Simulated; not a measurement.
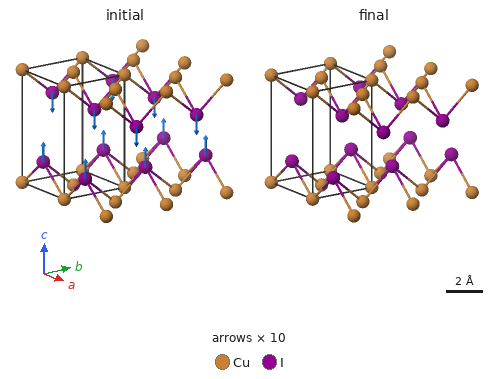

The structure of solid CuI (built on the database structure type) before (left) and after (right) a relaxation, at one scale. The blue arrows give the displacements (the part carried along by the change of the cell is left out), magnified 10 times.

A ball-and-stick model of the cell of the calculation, repeated 2 × 2 × 1 with one cell outlined, seen from a free direction.

The calculation used an electronic-structure code, DFT, PBE-D3(BJ), plane waves, PAW. Settings: plane-wave cutoff 420 eV; k-point mesh 6 × 6 × 4; occupations fermi dirac; smearing width 0.02 eV; no spin polarisation; cell and atoms relaxed; force threshold 0.005 eV/Å.

Q: Summarise the run.

A: The largest moves relative to the cell, 0.12 Å, are those of I atoms. Cu stays in place. The drawn cell changes as follows: a = b 4.090 → 4.020 Å (−1.7 %), c 6.551 → 6.229 Å (−4.9 %); the volume changes by −8.2 %. Bond angles that change, for instance: I–Cu–I 101.1° → 98.9°, Cu–I–Cu 101.1° → 98.9°. The space group stays P4/nmm (No. 129). After 4 accepted moves (5 points after the start) the energy has fallen by 11.0 meV per atom. The largest force component goes from 0.15 to 0.0012 eV/Å. Pressure: −0.85 GPa at the start and 0.01 GPa at the end. At 1 point the geometry stayed and the basis and grid were re-selected for the new cell (energy shift of 0.8 meV per atom at most each time).

Timing: the PBE-D3(BJ) relaxation behind this (4 atoms in its input) took 22 s of wall time on 2 threads of Arm Neoverse V2, with a peak memory of 0.46 GiB. Command: `dft run input.yaml --threads 2 --pin off --max-ram 2211MiB --backend cpu --events-out ev --progress --plain --runs-dir out`. The host was shared, and the program was a development build.
